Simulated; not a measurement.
The structure in question:

```cif
data_structure
_symmetry_space_group_name_H-M 'P m m a'
_symmetry_Int_Tables_number 51
_cell_length_a 4.5153
_cell_length_b 2.7988
_cell_length_c 21.6414
_cell_angle_alpha 90.000
_cell_angle_beta 90.000
_cell_angle_gamma 90.000
_cell_volume 273.49
loop_
_atom_site_label
_atom_site_type_symbol
_atom_site_symmetry_multiplicity
_atom_site_Wyckoff_symbol
_atom_site_fract_x
_atom_site_fract_y
_atom_site_fract_z
_atom_site_occupancy
Ti1 Ti 2 e 0.25000 0.00000 0.22897 1
Ti2 Ti 2 e 0.75000 0.00000 0.40966 1
Ti3 Ti 2 f 0.25000 0.50000 0.83126 1
Ti4 Ti 2 f 0.75000 0.50000 0.28920 1
Ti5 Ti 2 f 0.25000 0.50000 0.46989 1
Ti6 Ti 2 f 0.75000 0.50000 0.65057 1
```

> Characterise the structure given above.

The element is titanium. The cell holds twelve atoms. Within bonding distance, the neighbour counts come to Ti 2 to 5 (mean 3.7). Some metal-metal contacts may not be counted.

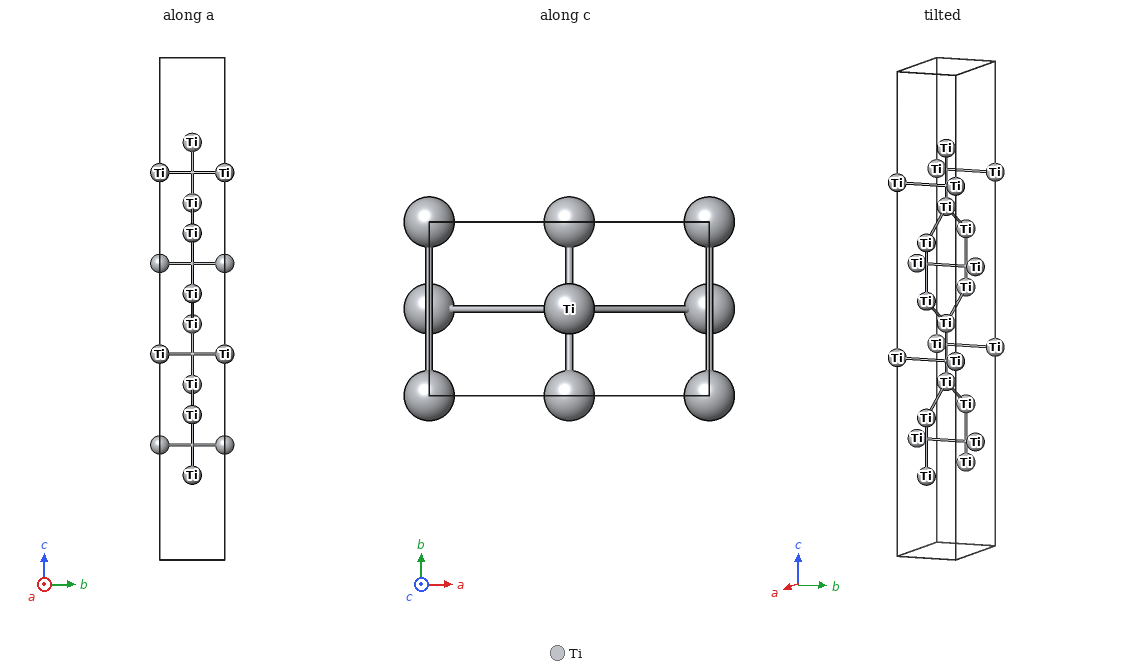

Drawn in the ball-and-stick manner and seen along the a axis, along the c axis and slightly off an axis. Thin lines show the simulation cell, with boundary atoms drawn in all their periodic places. Colours: titanium light grey.

The structure was taken from a structure listed in the Materials Project. The crystal was then opened or pressed together across a cut. The program was used for an electronic-structure calculation on it.

The PBEsol single point behind this (12 atoms in its input) needed 94 s (wall time) on 2 threads of Arm Neoverse V1, with a peak memory of 1.8 GiB. Launch command: `dft run input.yaml --threads 2 --pin off --max-ram 5120MiB --backend cpu --events-out ev --progress --plain --runs-dir out`. The host was shared with other jobs. The program was a development build.
